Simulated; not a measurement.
## ScPd3 (space group Pm-3m, No. 221): the states at the Fermi level

Input

```yaml
crystal:
  lattice:
    - [3.982, 0.0, 0.0]
    - [0.0, 3.982, 0.0]
    - [0.0, 0.0, 3.982]
  atoms:
    - { symbol: Sc, position: [0.0, 0.0, 0.0] }
    - { symbol: Pd, position: [0.0, 0.5, 0.5] }
    - { symbol: Pd, position: [0.5, 0.0, 0.5] }
    - { symbol: Pd, position: [0.5, 0.5, 0.0] }
basis:
  ecutwfc: 420
kpoints:
  mp_grid: { grid: [10, 10, 10] }
hamiltonian:
  xc: pbe
scf:
  occupations: { method: gaussian, width: 0.05 }
output:
  forces: true
  eigenvalues: true
  eigenstates:
    nscf_kmesh: { grid: [30, 30, 30] }
    top_band: c6
    de_dk: true
    localisation: true
  stress: true
checkpoint:
  write: ck
  compress: false
  write_wavefunctions: false
  write_every: 100000
```

Run with:

```sh
dft run input.yaml --threads 1 --pin off --max-ram 3072MiB --backend cpu --events-out ev --progress --plain --runs-dir out
```

Computed with DFT PBE, scalar-relativistic, plane waves, PAW; levels and slopes on a dense k mesh at the converged density. No spin polarisation. k mesh for the levels: 30×30×30. Cell and positions as given, without relaxation.

## 1. The sheets

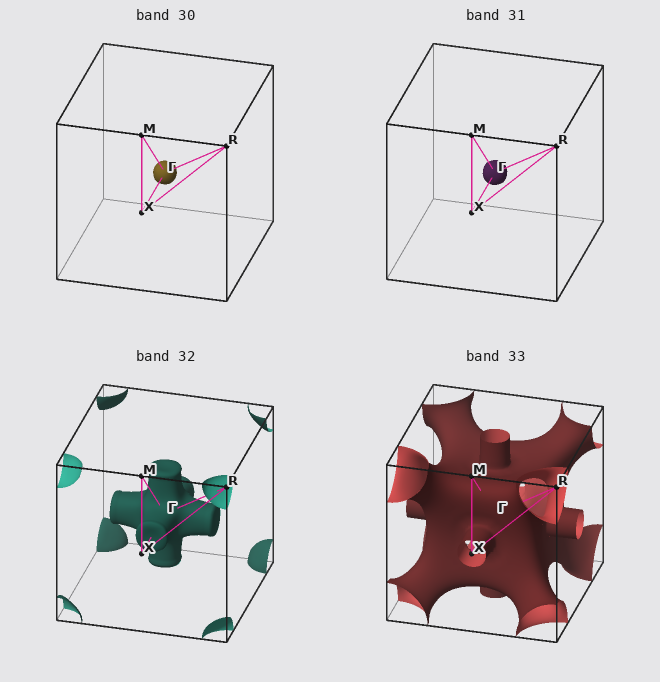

Computed Fermi surface of this crystal. Each panel holds one band. The brighter face of a sheet looks towards empty states.

Summarise the topology of this Fermi surface.

Answer. Four bands cross the Fermi level; this is a three-dimensional metal.

Band 30: one hole pocket centred at Γ (0.13 % of the zone).
Band 31: one hole pocket centred at Γ (0.16 % of the zone).
Band 32: one hole pocket centred at Γ (4.8 % of the zone) and one hole pocket centred at R (1.2 % of the zone).
Band 33: a multiply connected open sheet, with filled and empty regions both running through the repeated zones in all directions (the band is filled at M and empty at Γ, R and X).
A pocket cut by a face of the zone is counted once with the part on the opposite face.

What does the calculation give for N(E_F) and the Drude plasma frequency?

Answer. The density of states at the Fermi level is 2.7 states/eV per primitive cell. The intraband plasma frequency is 4.5 eV in all directions.

## 2. Quantum oscillations

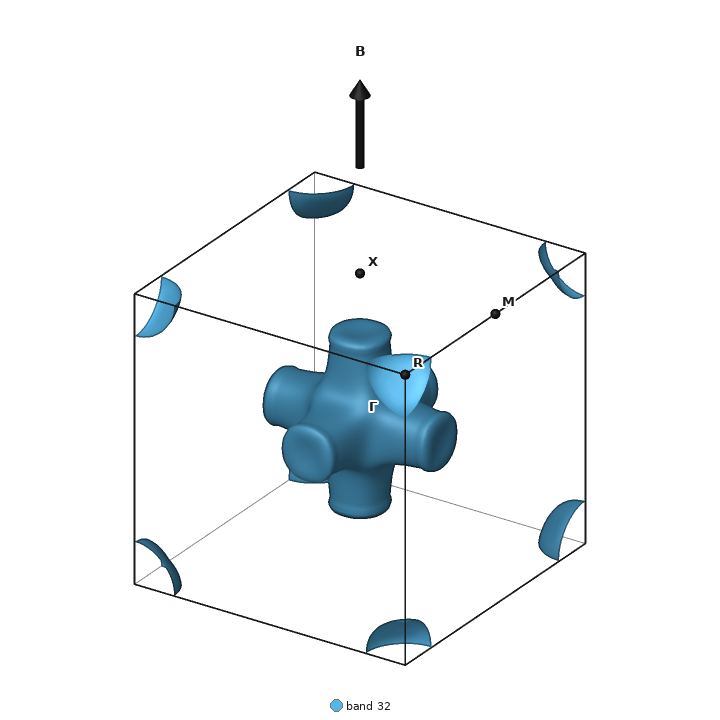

A band of this crystal with a closed pocket at the Fermi level (other bands may have more); the arrow B points along ⟨100⟩. One band is drawn. The brighter face of a sheet looks towards empty states. Conventional cell: a = 3.98 Å, b = 3.98 Å, c = 3.98 Å, α = 90.00°, β = 90.00°, γ = 90.00°.

Estimate the largest cross-section normal to ⟨100⟩, and the quantum-oscillation frequency for a field along ⟨100⟩, of the pocket of band 32 at R.

Answer. The hole pocket of band 32 at R: about 0.16 Å⁻², so F = ħA/2πe ≈ 1.7 kT; it holds 0.024 holes per cell.

## 3. Speeds

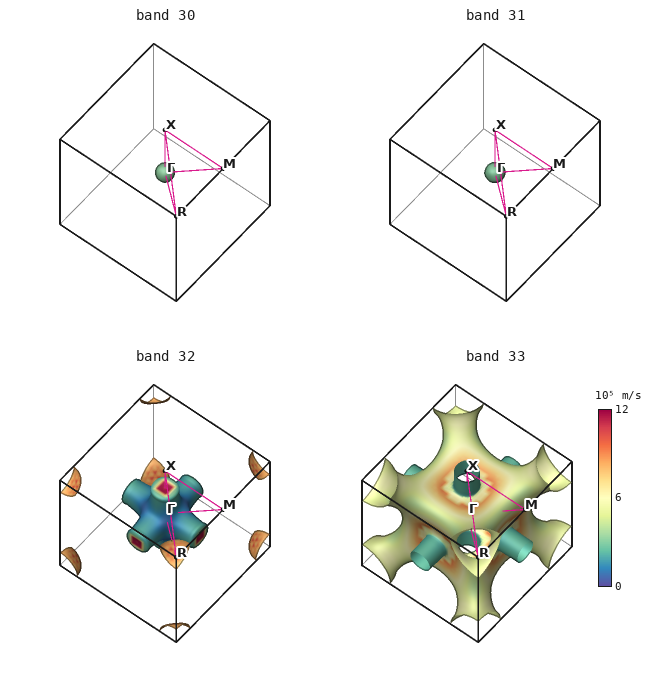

Fermi surface of this crystal, coloured by the Fermi speed.

Give the range and mean of the Fermi speed for each band.

Answer. Band 30: 3.1 to 3.4 × 10⁵ m/s over most of the sheet, 3.4 × 10⁵ m/s on average over states. Band 31: 2.9 to 3.3 × 10⁵ m/s over most of the sheet, 3.2 × 10⁵ m/s on average over states. Band 32: 1.0 to 12 × 10⁵ m/s over most of the sheet, 2.2 × 10⁵ m/s on average over states. Band 33: 2.3 to 8.3 × 10⁵ m/s over most of the sheet, 4.8 × 10⁵ m/s on average over states.

Which of these bands adds most to the density of states at the Fermi level?

Answer. Band 33, with 1.6 of 2.7 states/eV per cell.

## 4. Cuts and bands

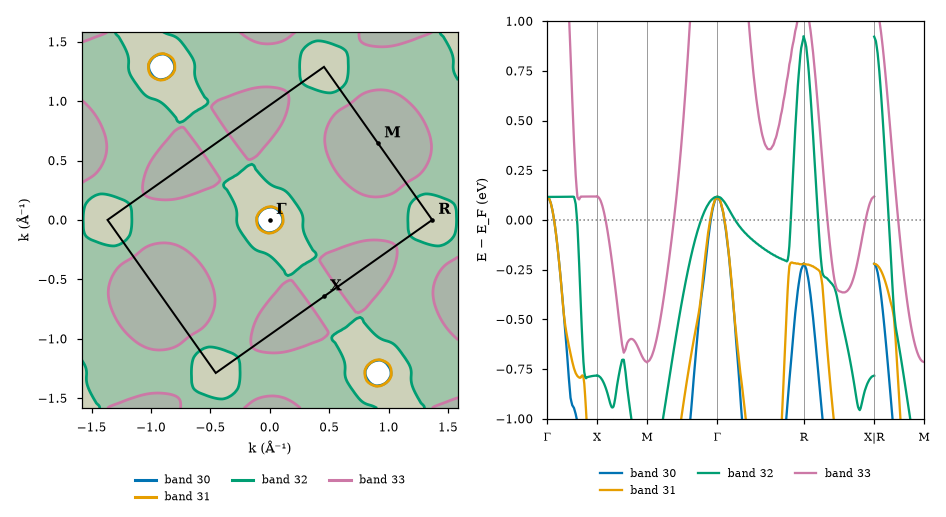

This crystal: cut through the Fermi surface in the plane through Γ, R and M, filled states shaded, and the bands that cross the Fermi level.

Give each band's level at the labelled points, in eV from the Fermi level.

Answer.
| band | Γ | R | M | X |
| --- | --- | --- | --- | --- |
| band 30 | +0.12 | −0.22 | below | below |
| band 31 | +0.12 | −0.22 | below | below |
| band 32 | +0.12 | +0.92 | below | −0.78 |
| band 33 | above | above | −0.71 | +0.12 |

Negative values are filled states; "above" and "below" lie outside the plotted window.

## 5. Weight on the atoms

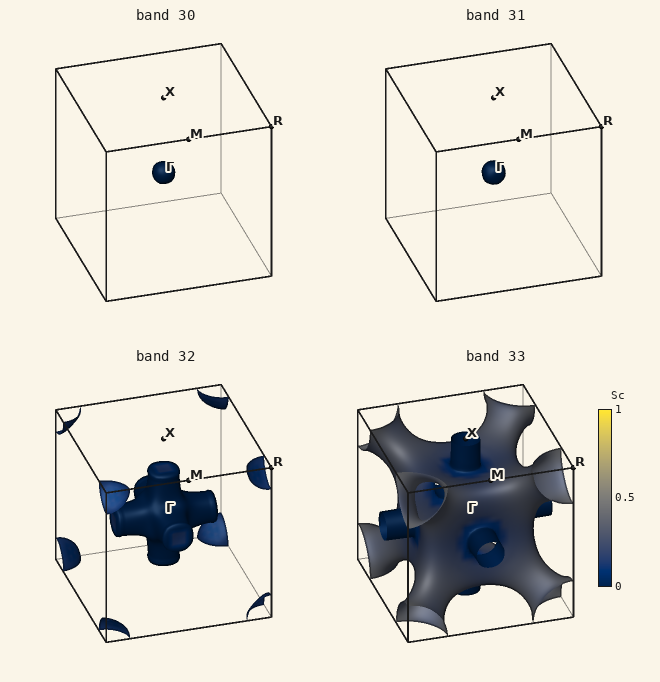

Fermi surface of this crystal, coloured by the weight of the states on Sc (Voronoi cells).

On which elements do the states at the Fermi level lie?

Answer. Band 30: almost wholly on Pd; Sc holds 1 %. Band 31: almost wholly on Pd; Sc holds 1 %. Band 32: almost wholly on Pd; Sc holds 1 %. Band 33: Pd (78 %) and Sc (22 %).

Spin-orbit coupling is left out; with Pd it can split, shift or remove sheets. Necks and pockets thinner than about two mesh steps aren't resolved, so separate pockets may in truth be joined.

Time for the whole run: 58 s on 1 thread of Intel(R) Xeon(R) Platinum 8488C (Sapphire Rapids) (shared host), peak memory 1.2 GiB.
